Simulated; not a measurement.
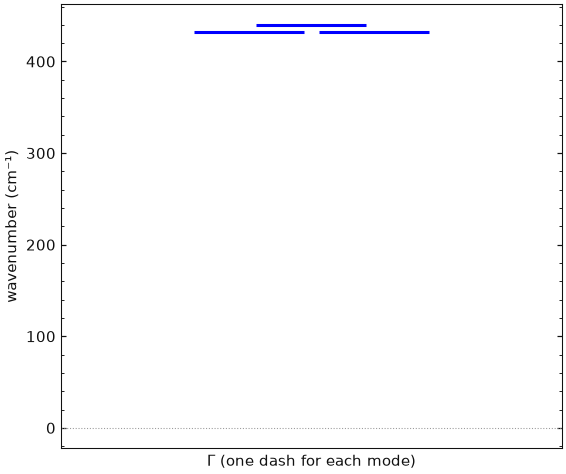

Figure. Zone-centre optical phonon frequencies (the three acoustic modes are left out) for MoP, space group P-6m2 (No. 187).

No frequency is imaginary, so the structure is stable to these displacements (zone-boundary modes weren't tested here). The highest mode lies at 440.3 cm⁻¹. The optical modes lie at 432.3 (×2), 440.3 cm⁻¹.

How it was computed, with an electronic-structure code: harmonic phonon frequencies at the zone centre with atoms at rest in the given cell, without the long-range term of polar modes, the three translations left out, imaginary frequencies are negative; plane waves with PAW datasets, Γ-centred k mesh. Level: PBE, no spin polarisation.

wave cutoff 420 eV; k mesh 18×18×14; occupations Fermi–Dirac; smearing width 0.15 eV; pressure 16 GPa; phonon method linear response.

The given structure:
```cif
data_structure
_symmetry_space_group_name_H-M 'P 1'
_symmetry_Int_Tables_number 1
_cell_length_a 3.1597
_cell_length_b 3.1597
_cell_length_c 3.1543
_cell_angle_alpha 90.000
_cell_angle_beta 90.000
_cell_angle_gamma 120.000
_cell_volume 27.27
loop_
_atom_site_label
_atom_site_type_symbol
_atom_site_fract_x
_atom_site_fract_y
_atom_site_fract_z
_atom_site_occupancy
Mo1 Mo 0.00000 0.00000 0.00000 1
P1 P 0.33333 0.66667 0.50000 1
```

Note: metal sensitive to the k mesh.

Input file:
```
crystal:
  lattice:
    - [3.1597062676, 0.0, 0.0]
    - [-1.5798531338, 2.7363858963, 0.0]
    - [0.0, 0.0, 3.1543045856]
  atoms:
    - { symbol: Mo, position: [0.0, 0.0, 0.0] }
    - { symbol: P, position: [0.3333333333, 0.6666666667, 0.5] }
basis:
  ecutwfc: 420
kpoints:
  mp_grid: { grid: [18, 18, 14] }
hamiltonian:
  xc: pbe
scf:
  occupations: { method: fermi_dirac, width: 0.15 }
output:
  eigenvalues: true
phonons:
  method: dfpt
  eigenvectors: true
```

Run as:
```bash
dft run input.yaml --threads 1 --pin off --max-ram 3072MiB --backend cpu --events-out ev --progress --plain --runs-dir out
```

The PBE phonon run behind this took 73 s on one thread of Intel Xeon 6975P-C (Granite Rapids), with a peak memory of 1.1 GiB. The host was shared with other jobs. The program was a development build.
